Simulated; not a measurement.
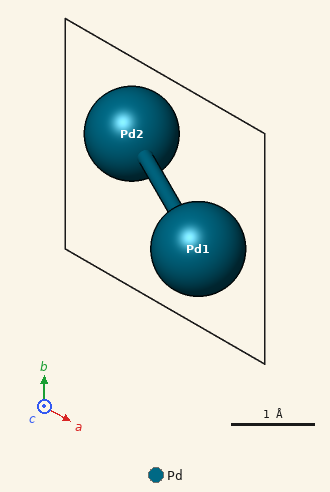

Figure 1. The input geometry (ball-and-stick view of the cell of the calculation, along the c axis; atoms are numbered from 1 in the order of the input). An atom can appear more than once, as a periodic image.

## Single-point calculation of Pd

The run: single-point calculation of Pd (P6₃/mmc, 2 atoms in the cell). Method and program: DFT, PBE, PAW with the program's default frozen-core files, scalar-relativistic.

The structure derives from a Materials Project entry. It belongs to a series of runs on one base structure; here: spiral at 1 of the way from GAMMA to K, PAW files. Figures and captions count atoms from 1; the log counts them from 0 in places.

### Output
```
settings of this run that can trade accuracy for cost: output.eigenvalues: false. Do not mix this run's numbers with those of runs without the same settings; the input reference describes each key
Engine: dft, aarch64-unknown-linux-gnu
Pseudopotentials: kind: paw
Pseudopotential: Pd, paw, valence charge 18, recommended cutoff 420 eV (normal), Pd.paw
Functional definition: PBE
  parameter kappa = 0.804
  parameter beta = 0.06672455060314922
  exchange = pbe_x(kappa = kappa, mu = beta*pi^2/3)
  correlation = pbe_c(beta = beta)
Crystal: 2 atoms, lattice volume = 31.063 Å³
Basis set: ecut = 420 eV, 591 PW (Γ)
Bands: 44, of which v1, the nominal top of the filled ones, is band 36 counted from 1 (35 counted from 0)
Symmetry: 4 space group operations
k-points: 364 of 1944
Spin spiral: q = (0.3333333333, 0.3333333333, 0) of the reciprocal vectors; moments are told in the frame that turns with it, a site's in that at the site
Non-local potential: Pd, projectors of the file, l = 0: 2, l = 1: 2, l = 2: 2, l = 3: 1
PAW form: soft (Blöchl's): semilocal exchange-correlation on the pseudo side does not see the compensation charge
PAW one-centre angular grid: Pd, 590 points (default); XC on 64 Gauss nodes
Initial density: superposition of atomic densities (chi_scale 0.1, normalization cell)
Starting moments: Σ|m| = 0.6 μB on 2 of 2 sites
Initial wavefunctions: pseudopotential atomic-orbital guess
Functional: x = pbe(κ = 0.804, μ = 0.2195149727645171), c = pbe(β = 0.06672455060314922)
SCF iter   1: F=—  HF=-13947.485655 eV  |F-HF|=—  |Δ(HF+E_count)|=         —  Δρ=1.51e-1  dr2=7.26e0  dr2_m=5.65e-2  ethr=3.10e-3  |M|=1.69e-1 ∫|m|=2.11e-1 μB  |m|>n=0.0e0 m-floor=0.0e0 τ_xc=8.1e-4 mc-row=0.0e0  β_m=0.30  ⟨swp⟩=5.4  Hψ=64048  notcnv=0  defer=5
preconditioner: auto → Kerker (q_TF=auto, 2.796 Å⁻¹)  [metal: Δε(μ)=0.002 eV  Ē_g=8.425 eV  σ=0.050 eV  W_gap=0.01  n_scr=10 (ndim 8)  ℏωp=29.8 eV  f_vac=0.000  D(μ)=5.37/eV (n_scr^D=98)]
spin=Noncollinear: Kerker preconditioning applied to the charge; magnetization (m_x, m_y, m_z) channels mix plain (no charge-response kernel on spin).
SCF iter   2: F=—  HF=-13946.229966 eV  |F-HF|=—  |Δ(HF+E_count)|=    1.26e0  Δρ=8.64e-2  dr2=2.40e0  dr2_m=3.59e-2  ethr=3.10e-3  |M|=1.35e-1 ∫|m|=1.69e-1 μB  |m|>n=0.0e0 m-floor=0.0e0 τ_xc=3.8e-4 mc-row=0.0e0  β_m=0.30  ⟨swp⟩=2.0  Hψ=27662  notcnv=0  defer=659
SCF iter   3: F=—  HF=-13945.641568 eV  |F-HF|=—  |Δ(HF+E_count)|=   5.88e-1  Δρ=2.90e-2  dr2=1.07e-1  dr2_m=2.30e-2  ethr=3.10e-3  |M|=1.07e-1 ∫|m|=1.34e-1 μB  |m|>n=0.0e0 m-floor=0.0e0 τ_xc=2.3e-4 mc-row=0.0e0  β_m=0.30  ⟨swp⟩=2.2  Hψ=25830  notcnv=0  defer=659
SCF iter   4: F=—  HF=-13945.647231 eV  |F-HF|=—  |Δ(HF+E_count)|=   5.66e-3  Δρ=1.32e-2  dr2=3.88e-3  dr2_m=1.47e-2  ethr=2.98e-4  |M|=8.61e-2 ∫|m|=1.09e-1 μB  |m|>n=0.0e0 m-floor=0.0e0 τ_xc=1.8e-4 mc-row=0.0e0  β_m=0.30  ⟨swp⟩=2.0  Hψ=32766  notcnv=0  defer=723
SCF iter   5: F=—  HF=-13945.649889 eV  |F-HF|=—  |Δ(HF+E_count)|=   2.66e-3  Δρ=1.05e-2  dr2=1.31e-3  dr2_m=9.39e-3  ethr=1.08e-5  |M|=7.01e-2 ∫|m|=8.90e-2 μB  |m|>n=0.0e0 m-floor=0.0e0 τ_xc=1.4e-4 mc-row=0.0e0  β_m=0.30  ⟨swp⟩=2.6  Hψ=22172  notcnv=0  defer=723
SCF iter   6: F=—  HF=-13945.651588 eV  |F-HF|=—  |Δ(HF+E_count)|=   1.70e-3  Δρ=8.44e-3  dr2=6.50e-5  dr2_m=6.00e-3  ethr=3.65e-6  |M|=5.71e-2 ∫|m|=7.30e-2 μB  |m|>n=0.0e0 m-floor=0.0e0 τ_xc=1.1e-4 mc-row=0.0e0  β_m=0.30  ⟨swp⟩=2.0  Hψ=27016  notcnv=0  defer=723
SCF iter   7: F=—  HF=-13945.652367 eV  |F-HF|=—  |Δ(HF+E_count)|=   7.79e-4  Δρ=6.78e-3  dr2=3.18e-5  dr2_m=3.87e-3  ethr=1.81e-7  |M|=4.66e-2 ∫|m|=5.99e-2 μB  |m|>n=0.0e0 m-floor=0.0e0 τ_xc=8.3e-5 mc-row=0.0e0  β_m=0.30  ⟨swp⟩=2.0  Hψ=22322  notcnv=0  defer=723
SCF iter   8: F=—  HF=-13945.652859 eV  |F-HF|=—  |Δ(HF+E_count)|=   4.92e-4  Δρ=5.46e-3  dr2=2.38e-6  dr2_m=2.50e-3  ethr=8.84e-8  |M|=3.81e-2 ∫|m|=4.93e-2 μB  |m|>n=0.0e0 m-floor=0.0e0 τ_xc=6.1e-5 mc-row=0.0e0  β_m=0.30  ⟨swp⟩=2.0  Hψ=27183  notcnv=0  defer=723
Mixer restart at iter 8: flushing history
spin-set hold released at iteration 8 (site moments contracting): the magnetisation degrees of freedom join the quasi-Newton model from the next iteration; the mixer history was flushed
SCF iter   9: F=—  HF=-13945.653196 eV  |F-HF|=—  |Δ(HF+E_count)|=   3.36e-4  Δρ=4.40e-3  dr2=1.42e-6  dr2_m=1.62e-3  ethr=6.62e-9  |M|=3.11e-2 ∫|m|=4.05e-2 μB  |m|>n=0.0e0 m-floor=0.0e0 τ_xc=4.5e-5 mc-row=0.0e0  β_m=0.52  ⟨swp⟩=3.0  Hψ=33621  notcnv=0  defer=723
SCF iter  10: F=—  HF=-13945.653814 eV  |F-HF|=—  |Δ(HF+E_count)|=   6.19e-4  Δρ=9.59e-4  dr2=2.11e-7  dr2_m=7.60e-5  ethr=3.93e-9  |M|=7.35e-3 ∫|m|=1.01e-2 μB  |m|>n=0.0e0 m-floor=0.0e0 τ_xc=5.0e-6 mc-row=0.0e0  β_m=0.82  ⟨swp⟩=3.0  Hψ=36356  notcnv=0  defer=723
SCF iter  11: F=—  HF=-13945.653851 eV  |F-HF|=—  |Δ(HF+E_count)|=   3.67e-5  Δρ=1.06e-4  dr2=2.20e-8  dr2_m=1.01e-6  ethr=2.78e-10  |M|=6.27e-4 ∫|m|=1.17e-3 μB  |m|>n=0.0e0 m-floor=0.0e0 τ_xc=1.7e-7 mc-row=0.0e0  β_m=0.91  ⟨swp⟩=3.5  Hψ=45123  notcnv=0
iter 12 did not close the SCF: its close was put off for a magnetic moment that had not settled (scf_convergence_deferred on its scf_iter line)
SCF iter  12: F=-13945.653852 eV  HF=-13945.653852 eV  |F-HF|=4.71e-8  |Δ(HF+E_count)|=   8.31e-7  Δρ=1.55e-5  dr2=5.60e-8  dr2_m=9.96e-9  ethr=6.12e-11  |M|=2.81e-5 ∫|m|=9.41e-5 μB  |m|>n=0.0e0 m-floor=0.0e0 τ_xc=1.3e-10 mc-row=0.0e0  β_m=0.85  ⟨swp⟩=3.0  Hψ=44078  notcnv=0
iter 13 did not close the SCF: its close was put off for a magnetic moment that had not settled (scf_convergence_deferred on its scf_iter line)
SCF iter  13: F=-13945.653852 eV  HF=-13945.653852 eV  |F-HF|=7.99e-10  |Δ(HF+E_count)|=   1.00e-8  Δρ=3.35e-6  dr2=2.26e-9  dr2_m=1.10e-9  ethr=6.12e-11  |M|=5.56e-6 ∫|m|=2.65e-5 μB  |m|>n=0.0e0 m-floor=0.0e0 τ_xc=1.3e-11 mc-row=0.0e0  β_m=0.92  ⟨swp⟩=1.0  Hψ=46156  notcnv=0
iter 14 did not close the SCF: its close was put off for a magnetic moment that had not settled (scf_convergence_deferred on its scf_iter line)
SCF iter  14: F=-13945.653852 eV  HF=-13945.653852 eV  |F-HF|=1.09e-11  |Δ(HF+E_count)|=  6.51e-10  Δρ=7.35e-7  dr2=4.27e-11  dr2_m=4.47e-11  ethr=6.28e-12  |M|=1.85e-6 ∫|m|=5.71e-6 μB  |m|>n=0.0e0 m-floor=0.0e0 τ_xc=6.6e-13 mc-row=0.0e0  β_m=0.93  ⟨swp⟩=1.0  Hψ=43508  notcnv=0
SCF iter  15: F=-13945.653852 eV  HF=-13945.653852 eV  |F-HF|=3.64e-12  |Δ(HF+E_count)|=  3.64e-11  Δρ=1.45e-7  dr2=1.76e-12  dr2_m=2.12e-12  ethr=1.00e-12  |M|=4.66e-7 ∫|m|=1.33e-6 μB  |m|>n=0.0e0 m-floor=0.0e0 τ_xc=3.6e-14 mc-row=0.0e0  ⟨swp⟩=1.0  Hψ=32765  notcnv=0
WARN: the starting moments were not kept: the SCF closed with an absolute magnetisation of 1.3e-6 μB, where they sum to 0.6 μB in size (2 sites). That is at most 0.1 of that sum. Measured as dr2_m measures the in/out step, that magnetisation stands 4.4e-13 eV from none, at or under the dr2_threshold of 1.0e-7 eV: it is no larger than a step whose dr2_m would equal this threshold. The system may hold no moment; this SCF shows only that its start led to no more than that. To try another start: raise the starting moments (crystal.atoms[].spin, magnetization.per_species, magnetization.initial_magnetization, or on a non-collinear deck that types none of these the spinor_matrix: blocks that start its atoms; where the total moment is fixed, keep their sum and leave initial_magnetization as it is; typed ones take the place of any that the run laid by itself, positive ones on a crystal's lanthanoids without a Hubbard term where scf.initial_density.shell_occupations: [] is typed) or, if the notice of its spin-set hold's release reads "site moments contracting" or "site moments show no strong build", lengthen the hold (scf.mixing.spin_hold: { on: { confirm: 4 } }). Each may lead to a state that holds a moment. A second SCF, from the converged charge density, with the starting moments and any scf.initial_density.shell_occupations laid on it anew, would have followed, and was not run: the deck does not ask for one (magnetization.retry_lost_moments is false, the default). To let it run, set magnetization.retry_lost_moments: true and run the deck again, where that key's refused combinations let it; where memory then withholds it, that run's warning says so.
SCF 1 converged in 15 iterations: F = -13945.653852 eV  dr2 = 1.76e-12
  greatest PAW one-centre occupation: 0.999 electrons in one spin orbital (limit 2), on the Pd atom at site 1 (counted from 0), in its partial waves of l = 0
```

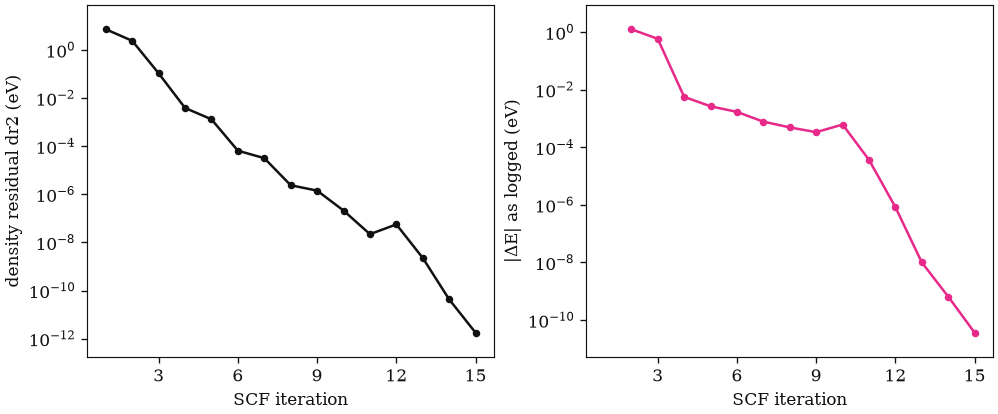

Figure 2. Convergence of the self-consistent field: density residual dr2 and size of the energy change against the SCF iteration. The residual comes down, with one marked jump up, by a factor of about 2.5, at step 12.

```
SCF converged after 15 iterations
Magnetization: |M| = 0.0000 μB,  M = (-0.0000, +0.0000, +0.0000) μB
Absolute magnetization: 0.0000 μB (∫|m|, with the PAW one-centre terms)
  site 0: m = (-0.0000, +0.0000, +0.0000) μB, |m| = 0.0000 μB  (R = 1.15 Å)
  site 1: m = (-0.0000, +0.0000, +0.0000) μB, |m| = 0.0000 μB  (R = 1.15 Å)
Free energy (F): -13945.653852 eV
Harris-Foulkes:  -13945.653852 eV  (|F-HF|=3.64e-12)
Internal energy: -13945.607401 eV  (E = F + TS)
E sigma→0 (E₀):  -13945.630626 eV
Entropy (-TS):   -0.046451 eV (-23.225 meV/atom)
Fermi energy:    18.488327 eV
--- Per-component energies (eV) ---
  E_band       = -313.792541
  E_kinetic    = 1025.935618
  E_local      = -3643.922756  (includes V_loc(G=0)·N_el)
  E_nonlocal   = 434.693884
  E_hartree    = 1475.337394
  E_xc         = -336.656460
  E_vxc        = -422.298779  (∫ρ·V_xc dr)
  E_paw        = -7500.523080  (= ΣΔE_a)
  E_vpaw       = -658.875775  (= ΣTr[D̂ρ^β])
  E_aug_tail   = 0.000449  (compensation charges beyond the density's cutoff)
  E_ewald      = -5400.472451
  E_smearing   = -0.046451  (= −TS)
  E_closure    = -0.000000  (closes the sum)
  Σ components = -13945.653852   (vs F -13945.653852, Δ=0.00e0)
settings of this run that can trade accuracy for cost: output.eigenvalues: false. Do not mix this run's numbers with those of runs without the same settings; the input reference describes each key
```

This output came from the following input.

### Input file
```yaml
crystal:
  lattice:
    - [2.7836650458, 0.0, 0.0]
    - [-1.3918325229, 2.4107246453, 0.0]
    - [0.0, 0.0, 4.628893]
  atoms:
    - { symbol: Pd, position: [0.6666666667, 0.3333333333, 0.75], spin: 0.3, spin_axis: [1.0, 0.0, 0.0] }
    - { symbol: Pd, position: [0.3333333333, 0.6666666667, 0.25], spin: 0.3, spin_axis: [1.0, 0.0, 0.0] }
magnetization:
  noncollinear: true
  spin_spiral: { q: [0.3333333333, 0.3333333333, 0.0] }
kpoints:
  mp_grid: { grid: [18, 18, 6] }
scf:
  occupations: { method: fermi_dirac, width: 0.05 }
  lower_state_search: "off"
hamiltonian:
  xc: pbe
  pseudopotentials: { kind: paw }
output:
  eigenvalues: false
```

Command:
```bash
dft run input.yaml --threads 2 --pin off --max-ram 5120MiB --backend cpu --events-out ev --progress --plain --runs-dir out
```

### Key numbers

```json
{"quantity": "outcome", "value": "converged"}
{"quantity": "space group (tolerance 0.01 Å)", "value": "P6₃/mmc (194)"}
{"quantity": "electrons treated", "value": "36"}
{"quantity": "free energy", "value": "−13945.6539 eV"}
{"quantity": "Fermi energy", "value": "18.488 eV"}
{"quantity": "net moment of the cell", "value": "0.00 μB"}
{"quantity": "integrated absolute moment", "value": "0.00 μB"}
{"quantity": "hardware", "value": "2 threads of Arm Neoverse N1, 24 GiB of memory available, shared host"}
{"quantity": "wall time", "value": "3.7 min (CPU time 7.3 min)"}
{"quantity": "peak memory", "value": "0.97 GiB"}
```

The program warns: starting moments were lost or changed.
